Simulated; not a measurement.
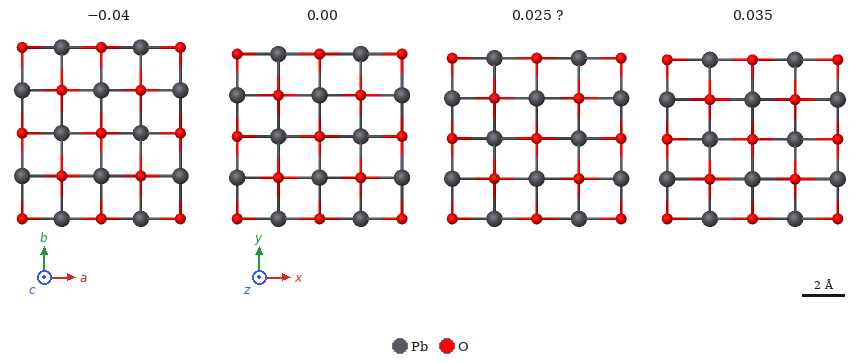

A scan of a crystal of PbO (P4/nmm): the cell is strained along x and oppositely along y, with the atoms kept at their fractional coordinates. x, y and z are the Cartesian axes of the input. A ball-and-stick model of the cell of the calculation, repeated 2 × 2 × 2 with one cell outlined, seen along the c axis.

Computed with an electronic-structure code, DFT PBEsol, scalar-relativistic, plane waves, PAW. Set-up: plane-wave cutoff 420 eV; k-point mesh 8 × 8 × 6; occupations gaussian; smearing width 0.05 eV; no spin polarisation. Energies (free energies at the smearing named) are counted from the cell as listed in its source, which wasn't relaxed.

| strain | energy change (meV/atom) |
| --- | --- |
| −0.040 | 14.6 |
| −0.020 | 3.6 |
| 0.000 | 0.0 |
| 0.005 | 0.2 |
| 0.010 | 0.9 |
| 0.015 | 2.0 |
| 0.025 | ? |
| 0.030 | 8.1 |
| 0.035 | 11.1 |

Estimate the missing energy from the other rows, and compare with the calculation.

A straight line between the two neighbours gives 6.1 meV/atom. A cubic through the four nearest rows (0.010, 0.015, 0.030, 0.035) gives, with Lagrange weights, (−0.2000)(0.9) + (0.5000)(2.0) + (1.0000)(8.1) + (−0.3000)(11.1) = 5.6 meV/atom. The calculation gives 5.6 meV/atom, so the cubic is right to the digits shown and the straight line 0.5 meV/atom too high, as the curve bends upwards here.

The whole profile:

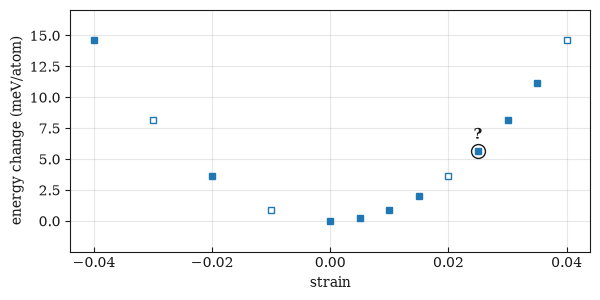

Limits of the set-up: without a dispersion correction the spacing of layers or molecules that only dispersion holds together is unreliable.

Time and hardware: 9 of the runs behind this (PBEsol single point; inputs of 4 atoms) took 7.5 to 16 s of wall time each (median 12 s), on one thread of Arm Neoverse V1. Launch command: `dft run input.yaml --threads 1 --pin off --max-ram 2560MiB --backend cpu --events-out ev --progress --plain --runs-dir out`. The hosts were shared with other jobs. The program was a development build.
